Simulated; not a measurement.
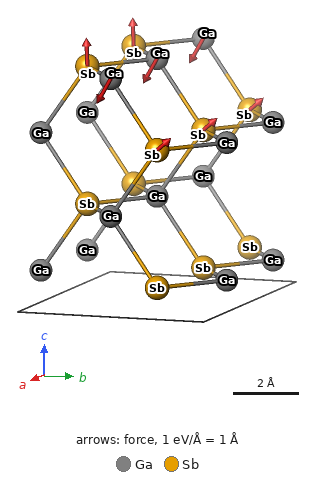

Starting geometry of a slab of composition GaSb (cut from the F-43m phase) with the computed forces as red arrows. Style: ball-and-stick. Shown: the cell of the calculation, outlined in the plane, without the vacuum (origin shifted), slightly off an axis.

Case: clean slab, lower planes held. The slab is the (1 1 0) face of GaSb. 8 atoms are held fixed.

These are results of DFT PBE+D3(BJ), scalar-relativistic, plane waves, PAW, not measurements. (plane-wave cutoff 420 eV; k-point mesh 2 × 3 × 1; occupations gaussian; smearing width 0.1 eV; no spin polarisation; dipole correction; atoms relaxed in a fixed cell; force threshold 0.03 eV/Å; at most 70 steps)

> What follows when this structure is relaxed?

It isn't relaxed: the largest force vector, on Ga atoms, is 0.94 eV/Å. The final displacements follow the starting forces only in part (cosine between the two patterns 0.83). The largest moves, 0.54 Å, are those of Ga atoms. Largest moves by element: Ga 0.54 Å, Sb 0.35 Å. The lattice vectors keep their values. Some distances before and after: Ga–Sb 2.654 → 2.743 Å, Ga–Sb 2.654 → 2.628 Å, Ga–Sb 2.654 → 2.677 Å. Bond angles that change, for instance: Ga–Sb–Ga 109.5° → 90.7°, Sb–Ga–Sb 109.5° → 123.8°, Ga–Sb–Ga 109.5° → 96.2°. The energy falls by 0.906 eV per cell of the calculation in 4 geometry steps. The largest force component left free by the constraints goes from 0.91 to 0.0069 eV/Å. Cost: 36 s on 4 threads of AMD EPYC 9R45 96-Core Processor (Zen 5) (shared host), peak memory 2.6 GiB.
